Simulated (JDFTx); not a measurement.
## A series of single points on ZrC

System: ZrC (Fm-3m, 2 atoms in the cell).
Method: Kohn-Sham DFT of a periodic cell, PBE, PseudoDojo-SR-PBE-0.5-standard, no spin polarisation (JDFTx 1.7.0 (patched build)).

The 7 runs differ only in the geometry, by an even scaling of the cell at fixed fractional positions. The structure derives from an entry of the Crystallography Open Database.

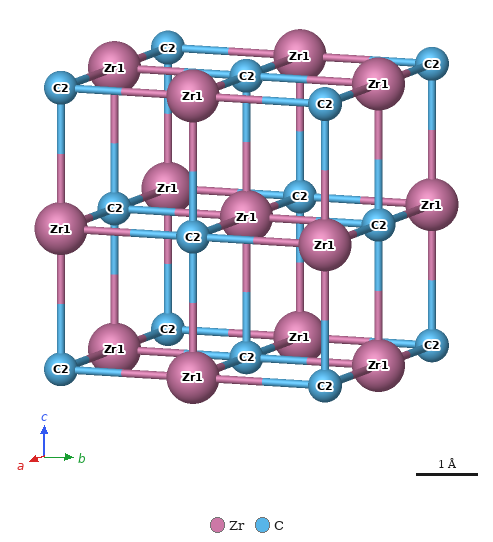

Figure 1. The structure of run 4 (ball-and-stick view of the cell 4 times as large as that of the calculation, set on its symmetry axes, seen slightly off an axis; atoms are numbered from 1 in the order of the input).

**Input of run 4**
```
lattice \
    0.0000000000     4.4692022847     4.4692022847 \
    4.4692022847     0.0000000000     4.4692022847 \
    4.4692022847     4.4692022847     0.0000000000
coords-type Lattice
ion Zr     0.5000000000     0.5000000000     0.5000000000 1
ion C      0.0000000000     0.0000000000     0.0000000000 1

ion-species pseudo/Zr.upf
ion-species pseudo/C.upf
elec-cutoff 41
elec-ex-corr gga-PBE
kpoint-folding 10 10 10
elec-smearing Fermi 0.0018374661
elec-n-bands 14
electronic-SCF nIterations 100 energyDiffThreshold 1e-08
electronic-minimize nIterations 30 energyDiffThreshold 1e-7
forces-output-coords Cartesian

dump-name run.$VAR
dump End Ecomponents EigStats BandEigs Kpoints Forces Stress
```

Command:
```bash
jdftx -c 1 -i ZrC.in -o ZrC.out
```

Run 2 differs from it as follows:
```diff
-    0.0000000000     4.4692022847     4.4692022847 \
-    4.4692022847     0.0000000000     4.4692022847 \
-    4.4692022847     4.4692022847     0.0000000000
+    0.0000000000     4.4088002549     4.4088002549 \
+    4.4088002549     0.0000000000     4.4088002549 \
+    4.4088002549     4.4088002549     0.0000000000
```

**Results, with one run withheld**

| run | volume per atom (Å³) | free energy per atom, from the lowest run given (meV) | pressure (GPa) |
| --- | --- | --- | --- |
| 1 | 12.434 | 22.08 | 11.98 |
| 2 | 12.699 | ? | ? |
| 3 | 12.963 | 0.00 | 1.63 |
| 4 | 13.228 | 0.93 | −2.80 |
| 5 | 13.493 | 8.82 | −6.80 |
| 6 | 13.757 | 22.99 | −10.41 |
| 7 | 14.022 | 42.82 | −13.67 |

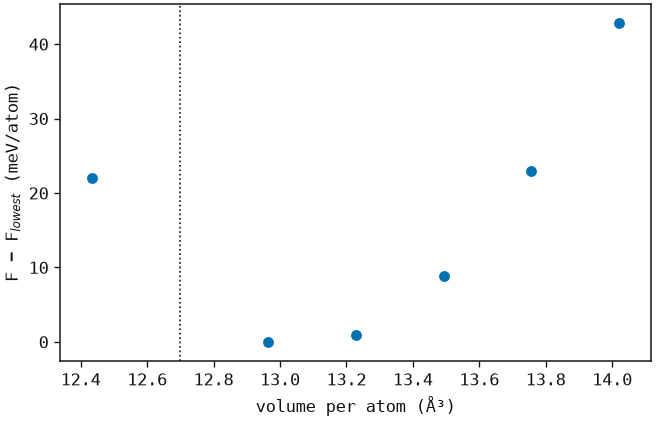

Figure 2. Free energy per atom of the runs given; the dotted line marks run 2.

What should run 2 give?

A cubic polynomial in V^(−2/3) (the Birch–Murnaghan form), fitted to the 6 runs given, misses them by at most 0.02 meV per atom. With x = V^(−2/3) − 0.17815 Å⁻², it reads F = 2.3961 − 2697.3 x + 6.2385e+05 x² + 1.4804e+05 x³ (meV per atom). At run 2 it gives 6.75 meV per atom, and the run itself gives 6.77. The slope of the fit gives a pressure −dF/dV of 6.59 GPa there, and the run prints 6.53 GPa. The two needn't agree exactly: the fit is approximate, and the printed stress carries an error of its own. The fit has its minimum at 13.061 Å³ per atom, where V d²F/dV² gives 222 GPa: the bulk modulus at this level, since symmetry fixes the shape and the positions.

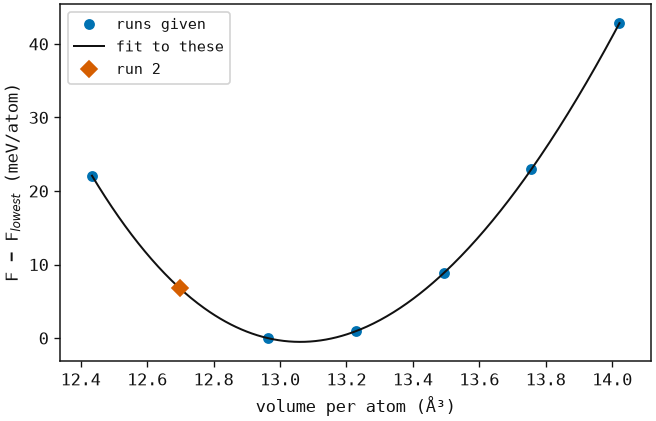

Figure 3. The fit and the withheld run.

**Some lines of the output (run 2)**
```
[...]
unit cell volume = 171.392
     Etot =      -53.1611292129382065
        F =      -53.1612179513800100
	HOMO-LUMO gap: +0.005662
	Optical gap  : +0.024360 at state 28 ( [ +0.000000 +0.400000 +0.500000 ] spin 0 )
```

Time and hardware: 7 timed runs behind this (PBE equation of state; inputs of 2 atoms) took 46 to 63 s of wall time each (median 62 s), on one thread of Arm Neoverse V1. The hosts were shared with other jobs, which can slow a run.
